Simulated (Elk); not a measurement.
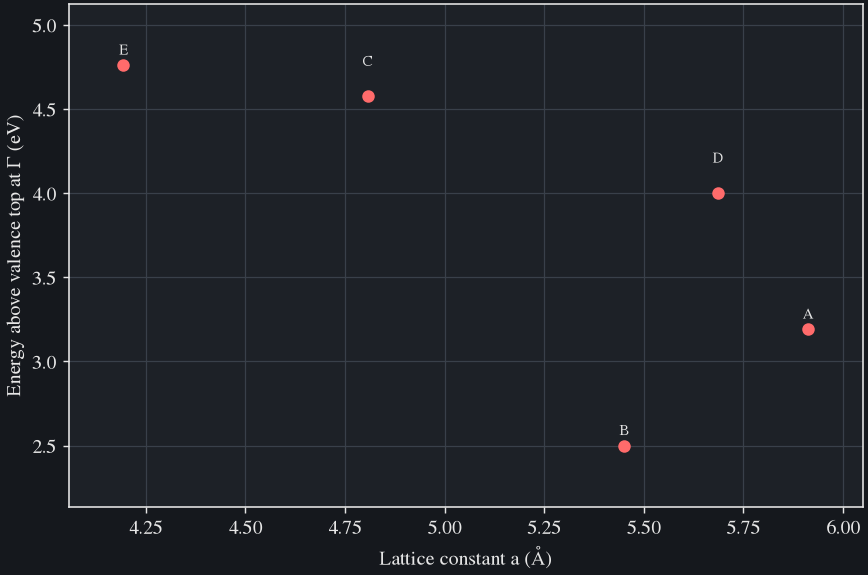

Lowest conduction level at Γ, counted from the valence-band top at Γ, for five rocksalt crystals against the lattice constant, each in its database cell. All by Elk with PBEsol, without spin-orbit coupling, no moments; potentials: all-electron APW+lo.

### Which letter is which compound? They are CaO, MgSe, CaS, CaSe and MgO.

A is CaSe; B is MgSe; C is CaO; D is CaS; E is MgO.

### Does the value at Γ follow the lattice constant?

Loosely: it tends to fall by about 1.0 eV per Å (correlation −0.72). More than one element changes from compound to compound, so size isn't the only cause. The lowest value is 2.50 eV (MgSe) and the highest 4.76 eV (MgO).

```csv
compound,a (Å),k mesh,Γ (eV),smallest gap found (eV)
MgO,4.194,11×11×11,4.76,4.76
CaO,4.807,10×10×10,4.58,3.55
MgSe,5.451,8×8×8,2.50,1.77
CaS,5.686,8×8×8,4.00,2.23
CaSe,5.912,8×8×8,3.19,1.93
```

LDA, GGA and most meta-GGA functionals understate gaps. MgO and CaO: the cell is a database's computed one. MgSe and CaSe: spin-orbit coupling is left out, which matters for Se. The cells are as the databases list them, so they lie at different pressures for this functional. In CaO, MgSe, CaS and CaSe the smallest gap lies off the points plotted.

Cost: 5 timed runs behind this (PBEsol single point; inputs of 2 atoms) needed 18 to 40 s of wall time each (median 25 s), on 4 threads of various Arm Neoverse and Intel Xeon processors. Launch command: `OMP_NUM_THREADS=4 elk`. The hosts were shared, so the times are rough.
